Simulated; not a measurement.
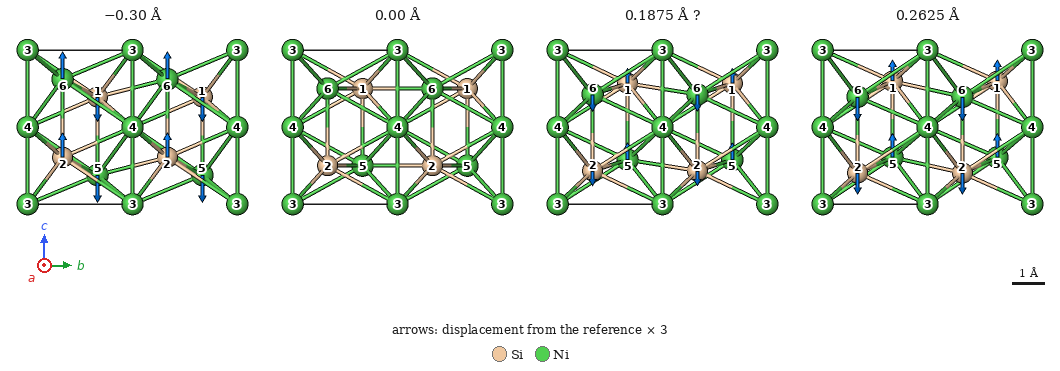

Energy scan for a crystal of SiNi$_{2}$ (P6_3/mmc), in which a normal mode at the zone centre is frozen in with the cell fixed, the amplitude being the largest displacement of an atom. A ball-and-stick model of the cell of the calculation, repeated 1 × 2 × 1 with one cell outlined, seen along the a axis. Blue arrows: displacements from the reference.

Computed with an electronic-structure code, DFT r2SCAN, scalar-relativistic, plane waves, PAW. Set-up: plane-wave cutoff 500 eV; k-point mesh 12 × 12 × 10; occupations gaussian; smearing width 0.15 eV; no spin polarisation. Energies (free energies at the smearing named) are counted from the relaxed crystal.

| largest displacement (Å) | ΔE (meV/cell) |
| --- | --- |
| −0.3000 | 383 |
| −0.1500 | 97 |
| 0.0000 | 0 |
| 0.0375 | 6 |
| 0.0750 | 24 |
| 0.1125 | 55 |
| 0.1875 | ? |
| 0.2250 | 216 |
| 0.2625 | 294 |

Estimate the missing energy from the other rows, and compare with the calculation.

Answer. A straight line between the two neighbours gives 162 meV/cell. A cubic through the four nearest rows (0.0750, 0.1125, 0.2250, 0.2625) gives, with Lagrange weights, (−0.2000)(24) + (0.5000)(55) + (1.0000)(216) + (−0.3000)(294) = 150 meV/cell. The calculation gives 151 meV/cell, so the cubic is 1 meV/cell too low and the straight line 11 meV/cell too high, as the curve bends upwards here.

The whole profile:

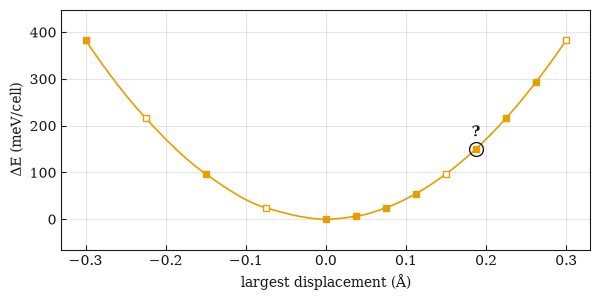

Limits of the set-up: an element that often carries a moment was run without spin polarisation.

Wall time of the runs, where recorded: r2SCAN single point (9 runs, 6 atoms), 20 to 38 s each on 1 to 2 threads; r2SCAN phonon run, 7.5 min on 2 threads. They ran on Intel Xeon Platinum 8488C (Sapphire Rapids) or virtual AMD Turin (Zen 5). The times give a sense of scale, and aren't a controlled comparison. The hosts were shared, so the times are rough. The program was a development build.
